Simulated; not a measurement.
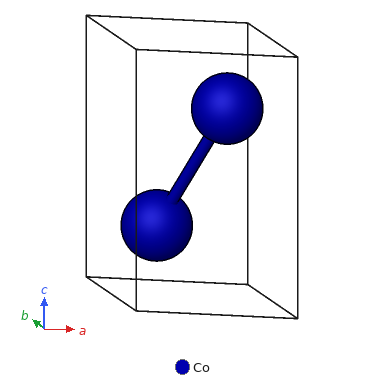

System: Co, space group P6_3/mmc (No. 194). The picture shows the conventional cell.

Structure:
```
Co
1.0
     2.49227    0.00000    0.00000
    -1.24614    2.15837    0.00000
     0.00000    0.00000    4.03368
Co
2
Cartesian
  0.0000 1.4389 1.0084
  1.2461 0.7195 3.0253
```

One of the inputs:
```
crystal:
  lattice:
    - [2.5074, 0.0, 0.0]
    - [-1.2537, 2.1714720974, 0.0]
    - [0.0, 0.0, 4.0699]
  atoms:
    - { symbol: Co, position: [0.3333333333, 0.6666666667, 0.25], spin: 1.93 }
    - { symbol: Co, position: [0.6666666667, 0.3333333333, 0.75], spin: 1.93 }
basis:
  ecutwfc: 420
kpoints:
  mp_grid: { grid: [18, 18, 10] }
hamiltonian:
  xc: pbe
scf:
  occupations: { method: gaussian, width: 0.1 }
output:
  forces: true
  stress: true
  eigenvalues: true
  populations: true
  write_density: true
  write_potential: true
  elf: true
  volumetric_format: npy
magnetization:
  spin_polarized: true
relax:
  adjacent_minimum: "off"
  f_tol: 0.005
  max_steps: 80
  cell: { stress_tol: 0.05 }
```

Launched with:
```bash
dft run input.yaml --threads 1 --pin off --max-ram 2560MiB --backend cpu --events-out ev --progress --plain --runs-dir out
```

Method: third-order Birch-Murnaghan fit to density functional energies at scaled volumes of the given relaxed cell, shape and atoms relaxed at each volume (as far as symmetry leaves them free); energies count from the fitted minimum; plane waves with PAW datasets, Γ-centred k mesh. Level: PBE, collinear spin. The state reached is ferromagnetic.

- wave cutoff: 420 eV
- k mesh: 18×18×10
- occupations: Gaussian
- smearing width: 0.1 eV

Predict the energy above the minimum and pressure against volume. The volume takes the values 10.198, 10.524, 10.849, 11.175, 11.500 Å³/atom.

A third-order Birch–Murnaghan fit gives V0 = 10.85 Å³/atom, B0 = 220 GPa and B′ = 4.7. The energy above the minimum is 29.9 meV/atom at volume 10.198 Å³/atom and 24.2 meV/atom at 11.500 Å³/atom; the lowest computed point is at volume 10.849 Å³/atom (0.0 meV/atom), and no other minimum shows. The pressure falls from 15.61 GPa at volume 10.198 Å³/atom to −10.98 GPa at 11.500 Å³/atom, and changes sign near 10.85 Å³/atom. The solid is metallic at every point.

```csv
volume (Å³/atom),energy above the minimum (meV/atom),pressure (GPa)
10.198,29.9,15.61
10.524,7.0,7.16
10.849,0.0,-0.02
11.175,6.5,-6.05
11.500,24.2,-10.98
```

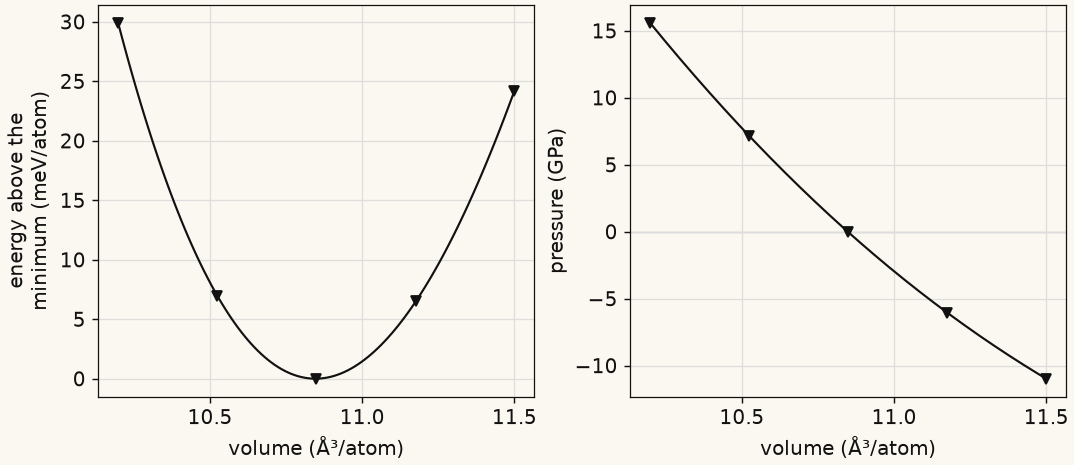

Time and hardware: 4 of the runs behind this (PBE fixed-volume relaxation; inputs of 2 atoms) took 25 to 39 s of wall time each, on one thread of Arm Neoverse V2. The hosts were shared with other jobs. The program was a development build.
